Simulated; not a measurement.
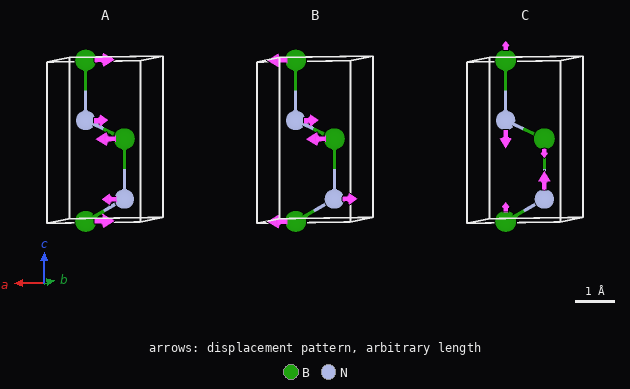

Modes of crystalline BN relaxed at 22 GPa, space group P6₃mc (No. 186), at the zone centre (one member of each degenerate set). The pink arrows are the displacements of the atoms (eigenvector over the root of the mass), of arbitrary overall length and sign. The picture is a ball-and-stick view of the cell of the calculation, seen from a free direction.

Method: DFT PBE, scalar-relativistic, plane waves, PAW.

Frequencies are those without the non-analytic (LO–TO) term.

> Give the symmetry species and the selection rules of each.

A is E₂, Raman-active by symmetry (1015 cm⁻¹). B is E₁, infrared- and Raman-active by symmetry (1109 cm⁻¹). C is B₁, silent by symmetry (neither infrared- nor Raman-active) (1024 cm⁻¹).

The PBE phonon run behind this took 58 s of wall time on one thread of AMD EPYC 7R43 (Zen 3), with a peak memory of 0.64 GiB. The host was shared, and the program was a development build.
